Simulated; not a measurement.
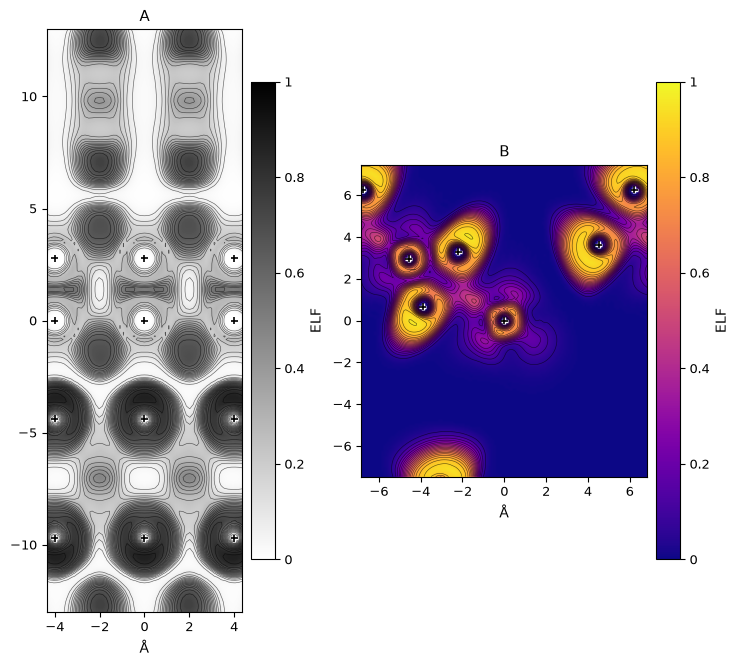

The electron localisation function of 2 systems, each on a plane through atoms (crosses mark nuclei in the plane).

The calculation used DFT PBEsol, scalar-relativistic, plane waves, PAW.

System 1: InSe, the (100) plane of the conventional cell. Space group R3m.

```cif
data_structure
_symmetry_space_group_name_H-M 'P 1'
_symmetry_Int_Tables_number 1
_cell_length_a 4.0089
_cell_length_b 4.0089
_cell_length_c 25.2888
_cell_angle_alpha 90.000
_cell_angle_beta 90.000
_cell_angle_gamma 120.000
_cell_volume 351.97
loop_
_atom_site_label
_atom_site_type_symbol
_atom_site_fract_x
_atom_site_fract_y
_atom_site_fract_z
_atom_site_occupancy
In1 In 0.00000 0.00000 0.00077 1
In2 In 0.66667 0.33333 0.33410 1
In3 In 0.33333 0.66667 0.66744 1
In4 In 0.00000 0.00000 0.11057 1
In5 In 0.66667 0.33333 0.44390 1
In6 In 0.33333 0.66667 0.77723 1
Se1 Se 0.33333 0.66667 0.28360 1
Se2 Se 0.00000 0.00000 0.61693 1
Se3 Se 0.66667 0.33333 0.95026 1
Se4 Se 0.66667 0.33333 0.16106 1
Se5 Se 0.33333 0.66667 0.49440 1
Se6 Se 0.00000 0.00000 0.82773 1
```

System 2: WS₂, the (010) plane of the conventional cell. Space group Pm; a cell that goes back to a database of computed crystals (as listed there, or changed since), not necessarily the ambient phase; not relaxed (largest force 1.9 eV/Å).

```yaml
crystal:
  lattice:
    - [-9.43733, -5.44864, 7.06449]
    - [1.57289, -2.72432, 0.00000]
    - [9.43733, 5.44864, 9.88893]
  atoms:
    - { symbol: W, position: [0.51392, 0.50000, 0.34725] }
    - { symbol: W, position: [0.95139, 0.00000, 0.03472] }
    - { symbol: W, position: [0.80557, 0.50000, 0.13890] }
    - { symbol: W, position: [0.65974, 0.00000, 0.24308] }
    - { symbol: S, position: [0.37288, 0.00000, 0.28955] }
    - { symbol: S, position: [0.81036, 0.50000, 0.97703] }
    - { symbol: S, position: [0.66453, 0.00000, 0.08120] }
    - { symbol: S, position: [0.51871, 0.50000, 0.18538] }
    - { symbol: S, position: [0.55773, 0.00000, 0.47440] }
    - { symbol: S, position: [0.99521, 0.50000, 0.16187] }
    - { symbol: S, position: [0.84938, 0.00000, 0.26605] }
    - { symbol: S, position: [0.70356, 0.50000, 0.37022] }
```

Q: Match each panel to its system.

A: Panel A is system 1, InSe: the plane holds In and Se. In–In (2.78 Å): the ELF reaches about 0.55 near the midpoint. Panel B is system 2, WS₂: the plane holds W and S. W–S (2.40 Å): the ELF peaks at about 0.85 in the valence shell of S, 0.8 Å from its nucleus, and is about 0.45 at the midpoint.

Timing: of two timed runs behind this (PBEsol single point; inputs of 4 to 12 atoms), the shorter took 30 s of wall time and the longer 2.8 min, on 1 to 2 threads of Intel Xeon 6975P-C (Granite Rapids). Launch command of the longer: `dft run input.yaml --threads 1 --pin off --max-ram 2560MiB --backend cpu --events-out ev --progress --plain --runs-dir out`. The hosts were shared with other jobs. The program was a development build.
